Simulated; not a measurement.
CuO$_{2}$

Input

```
crystal:
  lattice:
    - [2.3528015484, 0.0, 0.0]
    - [0.0, 2.3730773455, 0.0]
    - [0.0, 0.0, 7.2677957048]
  atoms:
    - { symbol: Cu, position: [0.0, 0.5, 0.0] }
    - { symbol: O, position: [0.0, 0.5, 0.4161492072] }
    - { symbol: O, position: [0.0, 0.5, 0.5838507928] }
basis:
  ecutwfc: 420
kpoints:
  mp_grid: { grid: [18, 18, 6] }
hamiltonian:
  xc: pbe
  dispersion: d3bj
scf:
  occupations: { method: gaussian, width: 0.1 }
output:
  forces: true
  stress: true
  eigenvalues: true
  write_density: true
  write_potential: true
  elf: true
  volumetric_format: npy
relax:
  adjacent_minimum: "off"
  f_tol: 0.005
  max_steps: 80
  cell: { stress_tol: 0.05 }
```

Launched as:

```sh
dft run input.yaml --threads 2 --pin off --max-ram 5120MiB --backend cpu --events-out ev --progress --plain --runs-dir out
```

Below, planes, directions and counts refer to the conventional cell (a = 2.36 Å, b = 2.36 Å, c = 7.26 Å, α = 90.00°, β = 90.00°, γ = 90.00°).

The fields are those of the run's last geometry, not of the input's.

Space group P4/mmm; a cell that goes back to a database of computed crystals (as listed there, or changed since), not necessarily the ambient phase; computed without spin polarisation.

Computed with an electronic-structure code, DFT PBE+D3(BJ), scalar-relativistic, plane waves, PAW.

> What will maps of the valence pseudo-density and electron localisation function show?

Cu–Cu (2.36 Å): the density is about 0.31 e/Å³ at the midpoint; the ELF is about 0.20 at the midpoint; no shared electron pair shows on this line.

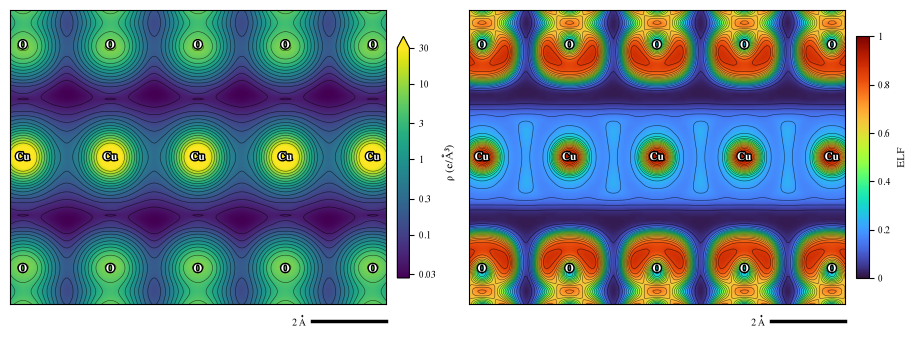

Computed valence pseudo-density and electron localisation function on the (010) plane of the conventional cell, in this order. 

The density is the valence pseudo-density of a PAW calculation; it isn't the true density close to the nuclei.

Time and hardware: the PBE+D3(BJ) cell relaxation behind this (3 atoms in its input) took 21 s on 2 threads of AMD EPYC 9R45 (Zen 5), with a peak memory of 0.63 GiB. The host was shared, and the program was a development build.
